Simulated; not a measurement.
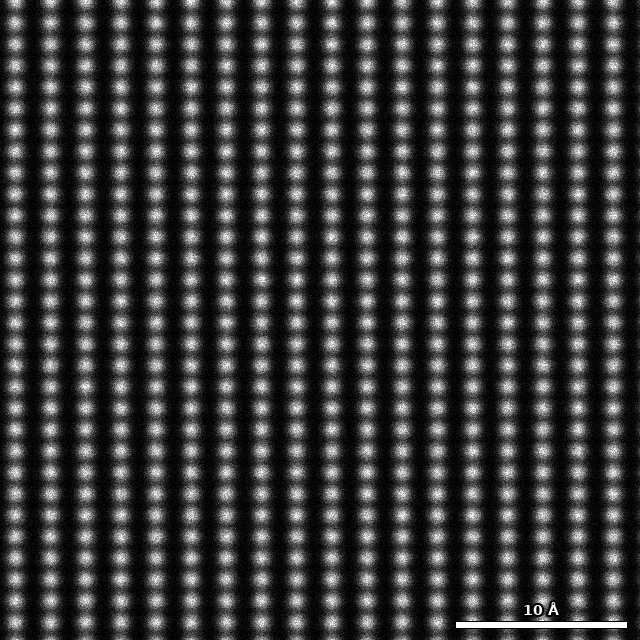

Z-contrast image of Cu. Simulated incoherent Z contrast: every atom adds Z^1.7 spread by a probe of 0.77 Å full width; channelling and multiple scattering are left out. Shot noise was added.

**Measure the repeat of the pattern.**

The pattern repeats on a rectangular net of 1.3 × 2.1 Å.

**What is the plane group of the image?**

p2mm: mirror lines in two perpendicular directions, with twofold points where they cross.

**How many columns does the smallest repeating cell hold, and how many levels of brightness?**

1 column in the primitive cell of 2.6 Å², all of one brightness.

The crystal is Cu (P6_3/mmc, No. 194) seen along [210]. Atomic positions: the geometry relaxed with DFT r2SCAN, scalar-relativistic, plane waves, PAW.

Run time: the r2SCAN cell relaxation behind this (4 atoms in its input) took 4.9 min on one thread (processor not recorded). The program was a development build.
